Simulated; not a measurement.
# BaLiF3 (Pm-3m): notebook, part 2 of 2

### Step 4. Relaxation of cell and atoms, PBEsol+D3(BJ)-ATM

The input, input.yaml:

```yaml
crystal:
  lattice:
    - [3.98858164, 0.0, 0.0]
    - [0.0, 3.98858164, 0.0]
    - [0.0, 0.0, 3.98858164]
  atoms:
    - { symbol: Ba, position: [0.0, 0.0, 0.0] }
    - { symbol: F, position: [0.5, 0.0, 0.5] }
    - { symbol: F, position: [0.5, 0.5, 0.0] }
    - { symbol: F, position: [0.0, 0.5, 0.5] }
    - { symbol: Li, position: [0.5, 0.5, 0.5] }
hamiltonian:
  xc: pbesol
  pseudopotentials: { kind: paw }
  dispersion: d3bjatm
kpoints:
  mp_grid: { grid: [7, 7, 7] }
scf:
  occupations: { method: fermi_dirac, width: 0.05 }
output:
  forces: true
  stress: true
  eigenvalues: true
  write_density: true
  write_potential: true
  elf: true
  volumetric_format: npy
relax:
  f_tol: 0.01
  max_steps: 40
  cell: { stress_tol: 0.05 }
```

Potentials or basis: built-in PAW.

Started as:

```console
dft run input.yaml --threads 2 --pin off --max-ram 5632MiB --backend cpu --events-out ev --progress --plain --runs-dir out
```

Standard output:

```text
Warning: RAYON_NUM_THREADS=2 ignored (pool sized by the plan → 2); use --threads N
Engine: dft, x86_64-unknown-linux-gnu
Pseudopotentials: kind: paw
Pseudopotential: Ba, paw, valence charge 10, recommended cutoff 420 eV (normal), Ba.paw
Pseudopotential: F, paw, valence charge 7, recommended cutoff 420 eV (normal), F.paw
Pseudopotential: Li, paw, valence charge 3, recommended cutoff 420 eV (normal), Li.paw
Functional definition: PBEsol
  exchange = pbesol_x
  correlation = pbesol_c
Crystal: 5 atoms, lattice volume = 63.453 Å³
Basis set: ecut = 420 eV, 1237 PW (Γ), exchange–correlation on 54×54×54 points (8 copies of the dense FFT grid, shifted against one another)
Bands: 22, of which v1, the nominal top of the filled ones, is band 17 counted from 1 (16 counted from 0)
Symmetry: 48 space group operations
Space group: Pm-3m (ITA 221), of the structure as read, at distance tolerance 4.0e-5 Å
k-points: 20 of 343
Non-local potential: Ba, projectors of the file, l = 0: 3, l = 1: 2, l = 2: 2, l = 3: 2
Non-local potential: F, projectors of the file, l = 0: 2, l = 1: 2, l = 2: 1
Non-local potential: Li, projectors of the file, l = 0: 3, l = 1: 2, l = 2: 1
[... 86 lines left out ...]
  E_closure    = -0.000000  (closes the sum)
  Σ components = -8476.973211   (vs F -8476.973211, Δ=0.00e0)
--- Forces (eV/Å), atoms counted from 1 ---
  atom   1  Ba    -0.00000000     0.00000000     0.00000000
  atom   2  F     -0.00000000    -0.00000000     0.00000000
  atom   3  F     -0.00000000    -0.00000000     0.00000000
  atom   4  F      0.00000000     0.00000000     0.00000000
  atom   5  Li    -0.00000000    -0.00000000     0.00000000
  max |Σ_I F_I| component: 5.47e-29 eV/Å
--- Stress (GPa, compression-positive) ---
        0.003581       0.000000       0.000000
        0.000000       0.003581       0.000000
        0.000000       0.000000       0.003581
  P = ⅓ Tr σ = 0.0036 GPa (0.036 kbar)
--- Band table (eV; the first three rows and the last of 20) ---
  k-point 0: bands = ["-34.6447", "-18.0156", "-14.2208", "-13.8763", "-13.8763", "-2.9788", "-2.9788", "-2.9788", "3.3539", "3.3539", "3.3539", "4.3905", "4.3905", "4.3905", "5.3444", "5.3444", "5.3444", "11.9951", "11.9951", "13.8011", "15.4275", "15.4275"]
  k-point 1: bands = ["-34.6443", "-17.9779", "-14.2516", "-13.9188", "-13.8735", "-2.9592", "-2.9339", "-2.9339", "3.3110", "3.3110", "3.3925", "4.2891", "4.3466", "4.3466", "5.1427", "5.2751", "5.2751", "12.2667", "12.3831", "14.2480", "15.5015", "15.6279"]
  k-point 2: bands = ["-34.6435", "-17.8887", "-14.3458", "-13.9930", "-13.8671", "-2.9167", "-2.8283", "-2.8283", "3.1540", "3.1540", "3.5169", "4.0762", "4.3429", "4.3429", "4.6976", "5.0901", "5.0901", "12.9047", "13.2661", "15.5170", "15.6884", "16.0649"]
  k-point 19: bands = ["-34.6391", "-17.5849", "-14.1908", "-14.1475", "-14.1475", "-3.6309", "-3.6309", "-3.5531", "2.5696", "4.2359", "4.3821", "4.3821", "4.9723", "4.9723", "5.1041", "5.1152", "5.1152", "13.7670", "13.7728", "13.7728", "16.9352", "16.9352"]
--- Relaxed structure (3 steps of the walk, 3 accepted, 2 SCFs on fresh bases) ---
  F+E_penalty+E_count = -8476.97321119 eV   max|allowed force component| = 3.955e-29 eV/Å   (the final SCF, on the basis selected at the relaxed cell)
  cell:  # Å, volume = 60.4716 Å³
    - [3.9250988280535126, 1.0111132208032988e-33, 3.851859888774472e-34]
    - [1.0111132208032988e-33, 3.9250988280535126, 0.0]
    - [3.851859888774472e-34, 0.0, 3.9250988280535126]
  atoms:
    - { symbol: Ba, position: [3.1939233695531266e-36, -5.482482634325571e-36, -5.029800581944797e-37] }
    - { symbol: F, position: [0.49999999999999994, -7.041720814473846e-37, 0.49999999999999994] }
    - { symbol: F, position: [0.49999999999999994, 0.49999999999999994, 2.514900290973596e-37] }
    - { symbol: F, position: [3.193923369541975e-36, 0.49999999999999994, 0.49999999999999994] }
    - { symbol: Li, position: [0.49999999999999994, 0.49999999999999994, 0.49999999999999994] }
```

v_z.tsv:

```text
# z_ang	v_es[eV]	v_tot[eV]
# format = dft-planar-average/11
# xc	pbesol
# density_cutoff_ev	1680
# datasets	Ba=:simpson_from_first_knot:soft:shift=-1146388	F=:simpson_from_first_knot:soft:shift=-301354	Li=:simpson_from_first_knot:soft
# lattice	3.925098828	0.000000000	0.000000000
# lattice	0.000000000	3.925098828	0.000000000
# lattice	0.000000000	0.000000000	3.925098828
# sites	5
# site	56	0.000000000	-0.000000000	-0.000000000
# site	9	1.962549414	0.000000000	1.962549414
# site	9	1.962549414	1.962549414	0.000000000
# site	9	0.000000000	1.962549414	1.962549414
# site	3	1.962549414	1.962549414	1.962549414
0.000000	-2.691546e0	-1.559980e1
0.145374	-2.284890e0	-1.501351e1
0.290748	-9.858075e-1	-1.323179e1
0.436122	9.756880e-1	-1.049957e1
0.581496	3.409157e0	-7.153490e0
0.726870	5.648169e0	-4.012366e0
[... 19 lines left out ...]
3.634351	-9.858075e-1	-1.323179e1
3.779725	-2.284890e0	-1.501351e1
```

Run time: 5.7 s. Hardware: 2 threads of Intel Xeon Platinum 8488C (Sapphire Rapids), shared host; peak memory 0.43 GiB.

Results:

```
Free energy                            : -8476.9732 eV
Relaxed volume                         : 12.09 Å³/atom
Relaxed cell                           : a = 3.925 Å, b = 3.925 Å, c = 3.925 Å, α = 90.00°, β = 90.00°, γ = 90.00°
Space group after relaxing (to 0.05 Å) : Pm-3m (No. 221)
Energy gained by relaxing              : 7.1 meV/atom
Ionic steps                            : 5
Pressure after relaxing                : 0.0 GPa
Band gap on the k mesh                 : 6.65 eV, direct
```

The path:
| step | energy change (eV) | largest force (eV/Å) | volume (Å³) |
| --- | --- | --- | --- |
| 1 | 0.0000 | 0.0000 | 63.45 |
| 2 | -0.0431 | 0.0000 | 60.72 |
| 3 | -0.0347 | 0.0000 | 60.72 |
| 4 | -0.0360 | 0.0000 | 60.47 |
| 5 | -0.0353 | 0.0000 | 60.47 |

Final structure:
```cif
data_structure
_symmetry_space_group_name_H-M 'P 1'
_symmetry_Int_Tables_number 1
_cell_length_a 3.9251
_cell_length_b 3.9251
_cell_length_c 3.9251
_cell_angle_alpha 90.000
_cell_angle_beta 90.000
_cell_angle_gamma 90.000
_cell_volume 60.47
loop_
_atom_site_label
_atom_site_type_symbol
_atom_site_fract_x
_atom_site_fract_y
_atom_site_fract_z
_atom_site_occupancy
Ba1 Ba 0.00000 0.00000 0.00000 1
F1 F 0.50000 0.00000 0.50000 1
F2 F 0.50000 0.50000 0.00000 1
F3 F 0.00000 0.50000 0.50000 1
Li1 Li 0.50000 0.50000 0.50000 1
```

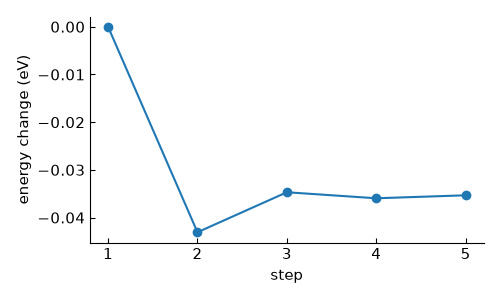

Energy along the run.

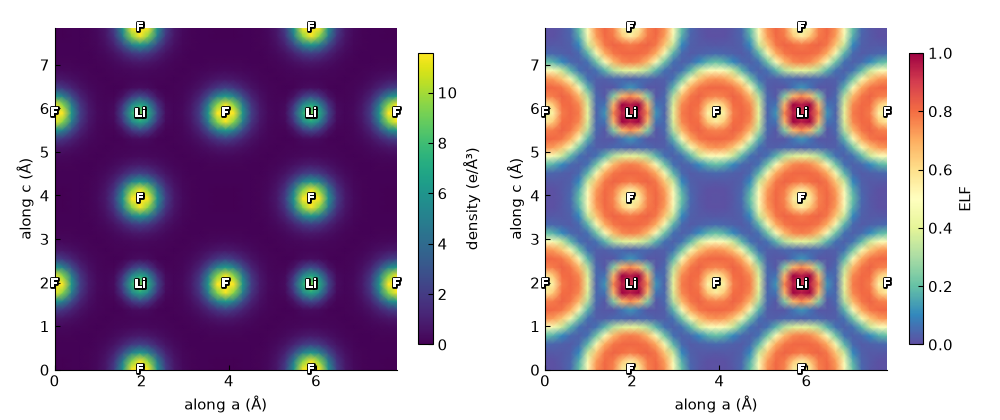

Density (left) and ELF (right) in the ac plane at y = 0.500 (fractional), which holds F and Li. Only atoms in the plane are labelled; the density scale stops at 11.57 e/Å³. Both are smooth PAW fields of the valence electrons: close to the nuclei they are not physical.

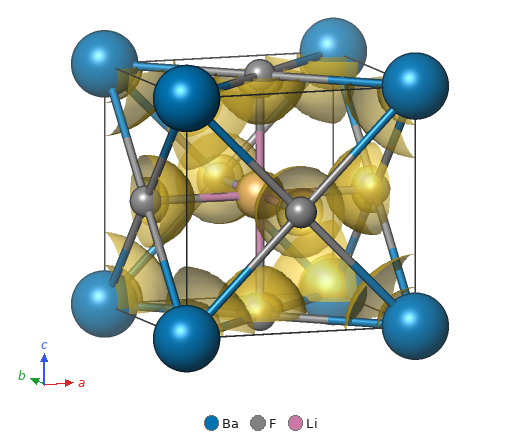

Surface of ELF = 0.76, just under the lower of the main maxima, in one cell; it is cut at the cell's faces.

Maxima of ELF: 0.82 in the shell around F, 0.6 Å from F.

Caveat: odd divisions of the mesh miss points on the zone boundary, where band edges often lie, so the gap on the mesh can be too wide; the plane-wave basis is chosen anew once the cell has moved, so the energies of steps on either side of that aren't comparable; the pressure holds a Pulay correction of +0.6 GPa for the finite cutoff; spin-orbit coupling is left out, which moves the levels of the heavy elements; the PAW data sets come from PBE, with cores solved anew for the run's functional, which leaves a small shift of forces and pressure.

### Step 5. Relaxation of cell and atoms, PBEsol+D4

input.yaml: that of step 4 with these lines changed.

```diff
@@ -14,3 +14,3 @@
   pseudopotentials: { kind: paw }
-  dispersion: d3bjatm
+  dispersion: d4
 kpoints:
@@ -23,6 +23,2 @@
   eigenvalues: true
-  write_density: true
-  write_potential: true
-  elf: true
-  volumetric_format: npy
 relax:
```

Started as:

```console
dft run input.yaml --threads 2 --pin off --max-ram 5632MiB --backend cpu --events-out ev --progress --plain --runs-dir out
```

It took 5.2 s on 2 threads of Intel Xeon Platinum 8488C (Sapphire Rapids), shared host; peak memory 0.42 GiB.

It converged, with:

* Free energy: -8476.5040 eV
* Relaxed volume: 12.27 Å³/atom
* Relaxed cell: a = 3.944 Å, b = 3.944 Å, c = 3.944 Å, α = 90.00°, β = 90.00°, γ = 90.00°
* Space group after relaxing (to 0.05 Å): Pm-3m (No. 221)
* Energy gained by relaxing: 3.4 meV/atom
* Ionic steps: 5
* Pressure after relaxing: 0.0 GPa
* Band gap on the k mesh: 6.63 eV, direct

The path:
```csv
step,energy change (eV),largest force (eV/Å),volume (Å³)
1,0.0000,0.0000,63.45
2,-0.0231,0.0000,61.54
3,-0.0169,0.0000,61.54
4,-0.0178,0.0000,61.35
5,-0.0169,0.0000,61.35
```

Final structure:
```
CELL_PARAMETERS angstrom
3.94403 0.00000 0.00000
0.00000 3.94403 0.00000
0.00000 0.00000 3.94403
ATOMIC_POSITIONS crystal
Ba 0.00000 0.00000 0.00000
F 0.50000 0.00000 0.50000
F 0.50000 0.50000 0.00000
F 0.00000 0.50000 0.50000
Li 0.50000 0.50000 0.50000
```

Levels at points of the mesh, in eV from the valence-band top:
```csv
k point,band 15,band 16,band 17,band 18,band 19,band 20
"(0.00, 0.00, 0.00)",0.00,0.00,0.00,6.63,6.63,8.32
```

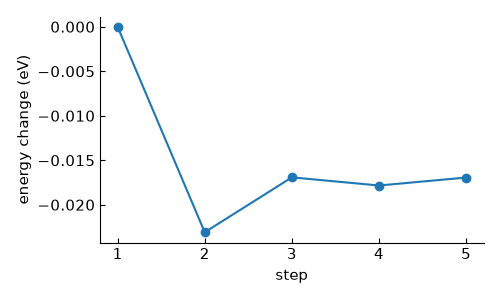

Energy along the run.

Caveat: odd divisions of the mesh miss points on the zone boundary, where band edges often lie, so the gap on the mesh can be too wide; the plane-wave basis is chosen anew once the cell has moved, so the energies of steps on either side of that aren't comparable; the pressure holds a Pulay correction of +0.6 GPa for the finite cutoff; spin-orbit coupling is left out, which moves the levels of the heavy elements; the PAW data sets come from PBE, with cores solved anew for the run's functional, which leaves a small shift of forces and pressure.

### Step 6. Summary

| level | gap on the mesh (eV) | pressure (GPa) | relaxed volume (Å³/atom) |
| --- | --- | --- | --- |
| PBEsol | 6.62 | 0.0 | 12.41 |
| PBEsol+D3(BJ) | 6.65 | 0.0 | 12.05 |
| PBEsol+D3(BJ)-ATM | 6.65 | 0.0 | 12.09 |
| PBEsol+D4 | 6.63 | 0.0 | 12.27 |

Alike in all rows: task relaxation of cell and atoms; potentials or basis built-in PAW; no spin polarisation; cell relaxed; k mesh 7 × 7 × 7; cutoff (eV) 420; smearing fermi-dirac 0.05 eV.

Caveats: odd divisions of the mesh miss points on the zone boundary, where band edges often lie, so the gap on the mesh can be too wide; the plane-wave basis is chosen anew once the cell has moved, so the energies of steps on either side of that aren't comparable; spin-orbit coupling is left out, which moves the levels of the heavy elements; the PAW data sets come from PBE, with cores solved anew for the run's functional, which leaves a small shift of forces and pressure.

Total energies depend on the potentials used, so only differences within one code and one set of settings carry meaning.
